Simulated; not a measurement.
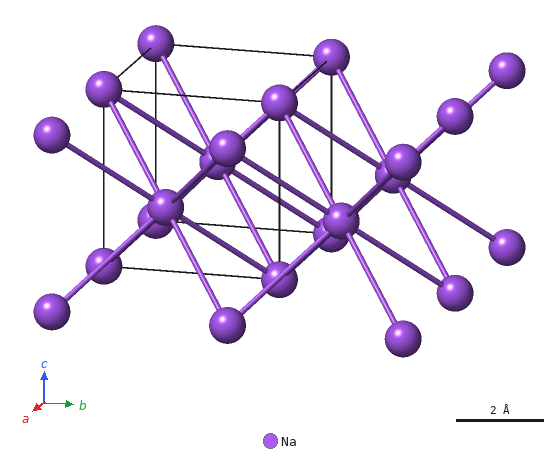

This is a symmetric starting cell of Na. Style: ball-and-stick. Shown: the conventional cell (2 times the calculation's cell), repeated 2 × 2 × 1 with one cell outlined, slightly off an axis. Lengths and directions refer to the drawn axes.

Theory: DFT PBE, scalar-relativistic, plane waves, PAW. Set-up: plane-wave cutoff 420 eV; k-point mesh 12 × 12 × 12; occupations gaussian; smearing width 0.1 eV; no spin polarisation.

Now this is done to it. The cell is strained by −4.5 % along c and −1.5 % across it (volume −7.4 %), the atoms keeping their fractional coordinates. No relaxation follows. The starting cell wasn't computed here and needn't be at equilibrium, so the pressure needn't be due to the change alone.

Input file:
```yaml
crystal:
  lattice:
    - [-2.085208125, 2.085208125, 2.021683125]
    - [2.085208125, -2.085208125, 2.021683125]
    - [2.085208125, 2.085208125, -2.021683125]
  atoms:
    - { symbol: Na, position: [0.0, 0.0, 0.0] }
basis:
  ecutwfc: 420
kpoints:
  mp_grid: { grid: [12, 12, 12] }
hamiltonian:
  xc: pbe
scf:
  occupations: { method: gaussian, width: 0.1 }
output:
  forces: true
  stress: true
  eigenvalues: true
  populations: true
```

Launched with:
```bash
dft run input.yaml --threads 1 --pin off --max-ram 1331MiB --backend cpu --events-out ev --progress --plain --runs-dir out
```

What does the calculation give for the changed structure?

Answer. The pressure is 0.4 GPa (not all of it need come from the change, since the unchanged cell can be under pressure at this level too). All forces vanish by symmetry. Among the bonded contacts that change: Na–Na 3.668 → 3.575 Å. The space group (tolerance 0.01 Å) goes from Im-3m (No. 229) to I4/mmm (No. 139).

Drawn alike, the variant:

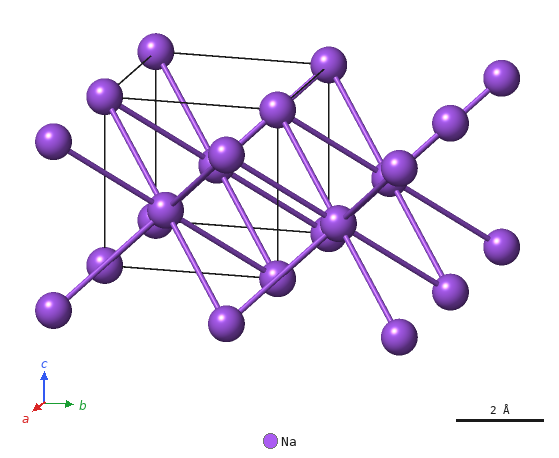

Cost: the PBE single point behind this took 7 s of wall time on one thread (processor not recorded). The program was a development build.
